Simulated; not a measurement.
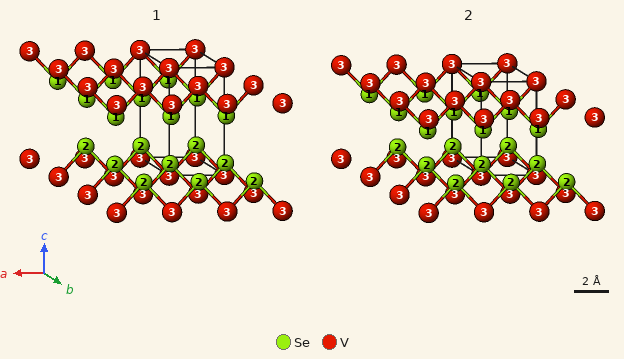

Two geometries of solid VSe2 (set up in P-3m1), drawn at one scale. One is the start of a relaxation, the other its converged end. A ball-and-stick model of the cell of the calculation, repeated 3 × 3 × 1 with one cell outlined, seen from a free direction.

Theory: Kohn-Sham DFT of a periodic cell, PBE, built-in PAW. Settings: plane-wave cutoff 420 eV; k-point mesh 9 × 9 × 5; occupations fermi-dirac; smearing width 0.05 eV; collinear spin; cell and atoms relaxed; force threshold 0.01 eV/Å; at most 40 steps.

> Which one is relaxed?

Structure 1 is the relaxed one. The run lets cell and atoms move. Over 8 accepted moves (10 points after the start) the energy falls by 15.5 meV per atom. Largest force component: 0.36 eV/Å at the start, 0.0012 eV/Å at the end. The pressure goes from 2.90 to 0.00 GPa. The SCF was repeated twice at an unchanged geometry on a basis and grid sized afresh for the cell, which shifted the energy by 1.1 meV per atom at most. The largest moves relative to the cell, 0.19 Å, are those of Se1 and Se2. Se1 goes along +c. V stays in place. The drawn cell changes as follows: a = b 3.355 → 3.348 Å (−0.2 %), c 6.134 → 7.052 Å (+15.0 %); the volume changes by +14.5 %. Near-neighbour distances that change, for instance: Se1–V3 2.471 → 2.493 Å. The space group stays P-3m1 (No. 164).

Limits of the set-up: without a dispersion correction the spacing of layers or molecules that only dispersion holds together is unreliable; only the magnetic order of this start and cell was tried (total moment 0.7 μB per cell).

Time and hardware: the PBE cell relaxation behind this (3 atoms in its input) took 39 s of wall time on 2 threads of Intel Xeon 6975P-C (Granite Rapids), with a peak memory of 0.53 GiB. Command: `dft run input.yaml --threads 2 --pin off --max-ram 5632MiB --backend cpu --events-out ev --progress --plain --runs-dir out`. The host was shared, and the program was a development build.
